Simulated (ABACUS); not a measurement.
# Band-structure run of CdSe (part 2 of 2)

The same run, continued: CdSe (P6₃mc, 4 atoms in the cell); Kohn-Sham DFT of a periodic cell, PBE, unnamed-code NC PBE, no spin polarisation (ABACUS 3.10.1); cutoff 1360.57 eV, 6×6×4 k-mesh, fermi-dirac of 0.05 eV. The structure derives from an entry of the Crystallography Open Database. The settings are looser than a standard set-up, so the numbers are not reference values.

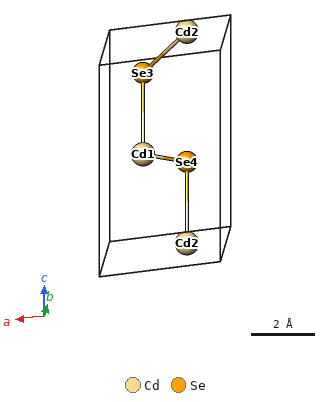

*The structure (ball-and-stick view of the cell of the calculation, seen at an oblique angle; atoms are numbered from 1 in the order of the input).*

The program's output, continued:
```
----------------------------------------------------------
 E_KohnSham     -1185.4693292711     -16129.1376823258
 E_KS(sigma->0) -1185.4693005346     -16129.1372913448
 E_Harris       -1185.4693318091     -16129.1377168564
 E_band         -123.9756530724      -1686.7752950564
 E_one_elec     -787.4936850332      -10714.4012554683
 E_Hartree      408.3757198221       5556.2367144319
 E_xc           -194.6218861378      -2647.9666069814
 E_Ewald        -611.7294204491      -8323.0057523461
 E_entropy(-TS) -0.0000574731        -0.0007819620
 E_descf        0.0000000000         0.0000000000
 E_exx          0.0000000000         0.0000000000
 E_Fermi        0.6820540471         9.2798213843
----------------------------------------------------------

 charge density convergence is achieved
 final etot is -16129.137682 eV
 EFERMI = 9.2798213843 eV

 STATE ENERGY(eV) AND OCCUPATIONS    NSPIN == 1
 1/21 kpoint (Cartesian) = 0.0000 0.0000 0.0000 (3218 pws)
       1       -94.3667      0.0138889
       2       -94.3667      0.0138889
       3       -55.4349      0.0138889
       4       -55.4349      0.0138889
       5       -55.4348      0.0138889
       6       -55.4348      0.0138889
       7       -55.4306      0.0138889
       8       -55.4303      0.0138889
       9       -35.5525      0.0138889
      10       -35.5525      0.0138889
      11       -35.5524      0.0138889
      12       -35.5524      0.0138889
      13       -35.5062      0.0138889
      14       -35.5062      0.0138889
      15       -35.5061      0.0138889
      16       -35.5061      0.0138889
      17       -35.5004      0.0138889
      18       -35.5002      0.0138889
      19       -3.41195      0.0138889
      20       -2.98106      0.0138889
      21      -0.570374      0.0138889
      22      -0.570374      0.0138889
      23      -0.526831      0.0138889
      24      -0.526831      0.0138889
      25      -0.509831      0.0138889
      26      -0.303908      0.0138889
      27      -0.303908      0.0138889
      28      -0.247329      0.0138889
      29      -0.247329      0.0138889
      30       0.266750      0.0138889
      31        4.51762      0.0138889
      32        8.53039      0.0138889
      33        8.53039      0.0138889
      34        9.09521      0.0135513
      35        9.10524      0.0134784
      36        9.10524      0.0134784
      37        9.37280     0.00187165
      38        11.8020    1.71870e-24

 2/21 kpoint (Cartesian) = -0.16667 0.096225 0.0000 (3198 pws)
       1       -94.3667      0.0833333
       2       -94.3667      0.0833333
       3       -55.4349      0.0833333
       4       -55.4349      0.0833333
       5       -55.4349      0.0833333
       6       -55.4348      0.0833333
       7       -55.4306      0.0833333
       8       -55.4303      0.0833333
       9       -35.5525      0.0833333
      10       -35.5525      0.0833333
      11       -35.5525      0.0833333
      12       -35.5524      0.0833333
      13       -35.5062      0.0833333
      14       -35.5062      0.0833333
      15       -35.5061      0.0833333
      16       -35.5061      0.0833333
      17       -35.5004      0.0833333
      18       -35.5002      0.0833333
      19       -3.30018      0.0833333
      20       -2.92925      0.0833333
      21      -0.540525      0.0833333
      22      -0.521021      0.0833333
      23      -0.489703      0.0833333
      24      -0.485165      0.0833333
      25      -0.463548      0.0833333
      26      -0.314764      0.0833333
      27      -0.305740      0.0833333
      28      -0.265568      0.0833333
      29      -0.244229      0.0833333
      30       0.332876      0.0833333
      31        4.59440      0.0833333
      32        7.23764      0.0833333
      33        7.57246      0.0833333
      34        8.24952      0.0833333
      35        8.94282      0.0832349
      36        8.99327      0.0830639
      37        11.0720    2.25853e-17
      38        12.7129    1.26255e-31

 3/21 kpoint (Cartesian) = -0.33333 0.19245 0.0000 (3208 pws)
       1       -94.3667      0.0833333
       2       -94.3667      0.0833333
       3       -55.4350      0.0833333
       4       -55.4350      0.0833333
       5       -55.4349      0.0833333
       6       -55.4349      0.0833333
       7       -55.4305      0.0833333
       8       -55.4304      0.0833333
       9       -35.5526      0.0833333
      10       -35.5526      0.0833333
      11       -35.5525      0.0833333
      12       -35.5524      0.0833333
      13       -35.5062      0.0833333
      14       -35.5062      0.0833333
      15       -35.5062      0.0833333
      16       -35.5061      0.0833333
      17       -35.5004      0.0833333
      18       -35.5002      0.0833333
      19       -3.07403      0.0833333
      20       -2.84543      0.0833333
      21      -0.491642      0.0833333
      22      -0.482193      0.0833333
      23      -0.415505      0.0833333
      24      -0.388473      0.0833333
      25      -0.330633      0.0833333
      26      -0.318520      0.0833333
      27      -0.292855      0.0833333
      28      -0.237864      0.0833333
      29      -0.147254      0.0833333
      30       0.482795      0.0833333
      31        4.43055      0.0833333
      32        5.58404      0.0833333
      33        6.74932      0.0833333
      34        7.72990      0.0833333
      35        8.57381      0.0833333
      36        8.60109      0.0833332
      37        12.3448    1.99127e-28
      38        13.5474    7.12462e-39

 4/21 kpoint (Cartesian) = 0.50000 0.86603 0.0000 (3222 pws)
       1       -94.3667      0.0416667
       2       -94.3667      0.0416667
       3       -55.4351      0.0416667
       4       -55.4351      0.0416667
       5       -55.4349      0.0416667
       6       -55.4349      0.0416667
       7       -55.4305      0.0416667
       8       -55.4304      0.0416667
       9       -35.5527      0.0416667
      10       -35.5527      0.0416667
      11       -35.5525      0.0416667
      12       -35.5524      0.0416667
      13       -35.5062      0.0416667
      14       -35.5062      0.0416667
      15       -35.5062      0.0416667
      16       -35.5061      0.0416667
      17       -35.5003      0.0416667
      18       -35.5002      0.0416667
      19       -2.95553      0.0416667
      20       -2.82155      0.0416667
      21      -0.475375      0.0416667
      22      -0.475326      0.0416667
      23      -0.380172      0.0416667
      24      -0.339998      0.0416667
      25      -0.338955      0.0416667
      26      -0.319316      0.0416667
      27      -0.274707      0.0416667
      28      -0.233266      0.0416667
      29       0.210093      0.0416667
      30       0.477038      0.0416667
      31        4.15225      0.0416667
      32        4.79504      0.0416667
      33        6.84692      0.0416667
      34        7.48447      0.0416667
      35        8.20975      0.0416667
      36        8.42738      0.0416667
      37        12.8040    1.02135e-32
      38        13.6588    3.84490e-40

 5/21 kpoint (Cartesian) = -0.16667 0.28868 0.0000 (3211 pws)
       1       -94.3667      0.0833333
       2       -94.3667      0.0833333
       3       -55.4350      0.0833333
       4       -55.4350      0.0833333
       5       -55.4349      0.0833333
       6       -55.4349      0.0833333
       7       -55.4306      0.0833333
       8       -55.4304      0.0833333
       9       -35.5526      0.0833333
      10       -35.5526      0.0833333
      11       -35.5525      0.0833333
      12       -35.5525      0.0833333
      13       -35.5062      0.0833333
      14       -35.5062      0.0833333
      15       -35.5062      0.0833333
      16       -35.5061      0.0833333
      17       -35.5004      0.0833333
      18       -35.5002      0.0833333
      19       -3.13060      0.0833333
      20       -2.86319      0.0833333
      21      -0.507759      0.0833333
      22      -0.479492      0.0833333
      23      -0.437517      0.0833333
      24      -0.423949      0.0833333
      25      -0.326593      0.0833333
      26      -0.303288      0.0833333
      27      -0.295406      0.0833333
      28      -0.285416      0.0833333
      29      -0.215032      0.0833333
      30       0.449392      0.0833333
      31        4.55484      0.0833333
      32        6.02239      0.0833333
      33        6.92953      0.0833333
      34        7.68300      0.0833333
      35        8.50855      0.0833333
      36        8.71561      0.0833323
      37        12.2107    2.90766e-27
      38        13.5021    1.76406e-38

 6/21 kpoint (Cartesian) = 0.50000 0.67358 0.0000 (3218 pws)
       1       -94.3667       0.166667
       2       -94.3667       0.166667
       3       -55.4351       0.166667
       4       -55.4350       0.166667
       5       -55.4350       0.166667
       6       -55.4349       0.166667
       7       -55.4305       0.166667
       8       -55.4304       0.166667
       9       -35.5527       0.166667
      10       -35.5526       0.166667
      11       -35.5525       0.166667
      12       -35.5525       0.166667
      13       -35.5062       0.166667
      14       -35.5062       0.166667
      15       -35.5062       0.166667
      16       -35.5061       0.166667
      17       -35.5003       0.166667
      18       -35.5002       0.166667
      19       -2.95183       0.166667
      20       -2.82308       0.166667
      21      -0.492528       0.166667
      22      -0.444542       0.166667
      23      -0.388783       0.166667
      24      -0.362174       0.166667
      25      -0.324084       0.166667
      26      -0.308853       0.166667
      27      -0.288817       0.166667
      28      -0.249494       0.166667
      29       0.150086       0.166667
      30       0.534221       0.166667
      31        4.29691       0.166667
      32        4.95021       0.166667
      33        6.84077       0.166667
      34        7.20070       0.166667
      35        8.02308       0.166667
      36        8.21701       0.166667
      37        13.1525    3.84251e-35
      38        13.8946    1.37476e-41

[... levels at 15 further k points ...]

 correction force for each atom along direction 1 is 0.000957422
 correction force for each atom along direction 2 is -0.000453332
 correction force for each atom along direction 3 is -2.86016e-06
------------------------------------------------------------------------------------------
 TOTAL-FORCE (eV/Angstrom)
------------------------------------------------------------------------------------------
                       Cd1         0.0000000000         0.0000000000         0.3534259437
                       Cd2         0.0000000000         0.0000000000         0.3534259437
                       Se1         0.0000000000         0.0000000000        -0.3534259437
                       Se2         0.0000000000         0.0000000000        -0.3534259437
------------------------------------------------------------------------------------------

----------------------------------------------------------------
 TOTAL-STRESS (KBAR)
----------------------------------------------------------------
       101.4496844856         0.0000000000         0.0000000000
         0.0000000000       101.4496844856         0.0000000000
         0.0000000000        -0.0000000000        63.3210403295
----------------------------------------------------------------
 TOTAL-PRESSURE: 88.740136 KBAR

 --------------------------------------------
 !FINAL_ETOT_IS -16129.1376823258142394 eV
 --------------------------------------------
```

Standard output:
```
ABACUS
v3.10.1

               Atomic-orbital Based Ab-initio Computation at UStc

%%%%%%%%%%%%%%%%%%%%%%%%%%%%%%%%%%%%%%%%%%%%%%%%%%%%%%%%%%%%%%%%%%%%%%%%%%%%%%%%%%%%%%%%%%%%%%%%%%%%%%%%%
 Warning: the number of valence electrons in pseudopotential > 12 for Cd: [Kr] 4d10 5s2
 Warning: the number of valence electrons in pseudopotential > 6 for Se: [Ar] 3d10 4s2 4p4
 Pseudopotentials with additional electrons can yield (more) accurate outcomes, but may be less efficient.
 If you're confident that your chosen pseudopotential is appropriate, you can safely ignore this warning.
%%%%%%%%%%%%%%%%%%%%%%%%%%%%%%%%%%%%%%%%%%%%%%%%%%%%%%%%%%%%%%%%%%%%%%%%%%%%%%%%%%%%%%%%%%%%%%%%%%%%%%%%%

 UNIFORM GRID DIM        : 54 * 54 * 90
 UNIFORM GRID DIM(BIG)   : 18 * 18 * 30
 ---------------------------------------------------------
 Self-consistent calculations for electrons
 ---------------------------------------------------------
 SPIN    KPOINTS         PROCESSORS  THREADS     NBASE
 1       21              4           4           38
 ---------------------------------------------------------
 Use Systematically Improvable Atomic bases
 ---------------------------------------------------------
 ELEMENT ORBITALS        NBASE       NATOM       XC
 Cd      2s1p1d-7au      10          2
 Se      1s1p1d-7au      9           2
 ---------------------------------------------------------
 Initial plane wave basis and FFT box
 ---------------------------------------------------------
 -------------------------------------------
 SELF-CONSISTENT :
 -------------------------------------------
 START CHARGE      : atomic
 ITER       ETOT/eV          EDIFF/eV         DRHO
 GE1     -1.61287366e+04   0.00000000e+00   5.1842e-02
 GE2     -1.61291002e+04  -3.63559609e-01   1.1910e-02
 GE3     -1.61291376e+04  -3.74158930e-02   1.4464e-03
 GE4     -1.61291377e+04  -1.02830070e-04   2.1994e-04
 GE5     -1.61291377e+04  -3.49172718e-06   5.6811e-05
 GE6     -1.61291377e+04  -4.53549406e-08   3.6007e-06
 GE7     -1.61291377e+04  -6.83680641e-10   3.4808e-07
 GE8     -1.61291377e+04   1.02397417e-09   3.5182e-08
----------------------------------------------------------------
 TOTAL-STRESS (KBAR)
----------------------------------------------------------------
       101.4496844856         0.0000000000         0.0000000000
         0.0000000000       101.4496844856         0.0000000000
         0.0000000000        -0.0000000000        63.3210403295
----------------------------------------------------------------
 TOTAL-PRESSURE: 88.740136 KBAR
```

File mulliken.txt:
```
 0
CALCULATE THE MULLIkEN ANALYSIS FOR EACH ATOM
 Total charge:	72
Decomposed Mulliken populations
0                             Zeta of Cd              Spin 1
s                                      0              2.0000
s                                      1              1.0692
SUM OVER M+Zeta                                       3.0692

pz                                     0              2.0000
px                                     0              2.0000
py                                     0              2.0000
SUM OVER M                                            6.0000
SUM OVER M+Zeta                                       6.0000

dz^2                                   0              1.9991
dxz                                    0              1.9989
dyz                                    0              1.9994
dx^2-y^2                               0              1.9993
dxy                                    0              1.9988
SUM OVER M                                            9.9955
SUM OVER M+Zeta                                       9.9955

SUM OVER M+Zeta+L                                    19.0646

Total Charge on atom:                 Cd             19.0646


1                             Zeta of Cd              Spin 1
s                                      0              2.0000
s                                      1              1.0684
SUM OVER M+Zeta                                       3.0684

pz                                     0              2.0000
px                                     0              2.0000
py                                     0              2.0000
SUM OVER M                                            6.0000
SUM OVER M+Zeta                                       6.0000

dz^2                                   0              1.9991
dxz                                    0              1.9989
dyz                                    0              1.9994
dx^2-y^2                               0              1.9993
dxy                                    0              1.9989
SUM OVER M                                            9.9956
SUM OVER M+Zeta                                       9.9956

SUM OVER M+Zeta+L                                    19.0641

Total Charge on atom:                 Cd             19.0641


2                             Zeta of Se              Spin 1
s                                      0              1.9381
SUM OVER M+Zeta                                       1.9381

pz                                     0              1.6912
px                                     0              1.5543
py                                     0              1.7530
SUM OVER M                                            4.9985
SUM OVER M+Zeta                                       4.9985

dz^2                                   0              2.0000
dxz                                    0              2.0000
dyz                                    0              2.0000
dx^2-y^2                               0              2.0000
dxy                                    0              2.0000
SUM OVER M                                            9.9999
SUM OVER M+Zeta                                       9.9999

SUM OVER M+Zeta+L                                    16.9366

Total Charge on atom:                 Se             16.9366


3                             Zeta of Se              Spin 1
s                                      0              1.9383
SUM OVER M+Zeta                                       1.9383

pz                                     0              1.6901
px                                     0              1.5531
py                                     0              1.7533
SUM OVER M                                            4.9965
SUM OVER M+Zeta                                       4.9965

dz^2                                   0              2.0000
dxz                                    0              2.0000
dyz                                    0              2.0000
dx^2-y^2                               0              2.0000
dxy                                    0              2.0000
SUM OVER M                                            9.9999
SUM OVER M+Zeta                                       9.9999

SUM OVER M+Zeta+L                                    16.9347

Total Charge on atom:                 Se             16.9347
```

The run was set up as follows.

Input file:
```
INPUT_PARAMETERS
suffix              CdSe
calculation         scf
basis_type          lcao
pseudo_dir          ./
orbital_dir         ./
latname             hexagonal
symmetry            1
dft_functional      pbe
ecutwfc             100
pseudo_rcut         10
nspin               1
nbands              38
ks_solver           genelpa
smearing_method     fd
smearing_sigma      0.00367493
scf_thr             1e-07
scf_nmax            100
mixing_type         broyden
mixing_beta         0.7
cal_force           1
cal_stress          1
out_mul             1
out_chg             1
```

File STRU:
```
ATOMIC_SPECIES
Cd 112.4140 Cd.upf
Se 78.9710 Se.upf

NUMERICAL_ORBITAL
Cd_confined-atom_7au_2s1p1d.orb
Se_confined-atom_7au_1s1p1d.orb

LATTICE_CONSTANT
8.1258223359

LATTICE_PARAMETERS
1.6325581395

ATOMIC_POSITIONS
Direct

Cd
0.0
2
0.6666666667 0.3333333333 0.5000000000 1 1 1
0.3333333333 0.6666666667 0.0000000000 1 1 1

Se
0.0
2
0.6666666667 0.3333333333 0.8850000000 1 1 1
0.3333333333 0.6666666667 0.3850000000 1 1 1
```

File KPT:
```
K_POINTS
0
Gamma
6 6 4 0 0 0
```

Run as:
```bash
OMP_NUM_THREADS=1 mpirun -np 4 abacus > log
```

Summary:

```tsv
quantity	value
outcome	converged
space group (tolerance 0.01 Å)	P6₃mc (186)
electrons treated	72
free energy	−16129.1377 eV
Fermi energy of the self-consistent step	9.280 eV
gap on the k-point mesh	0.27 eV
pressure	8.87 GPa
largest force (length of the vector)	0.353 eV/Å
hardware	4 threads of Intel Xeon @ 2.50GHz (Skylake/Cascade Lake), 16 GiB of memory available, shared host
```

Remarks:

The settings depart from the standard set-up of this series, which can bear on the numbers. Points of doubt noted for this run: home made orbitals.
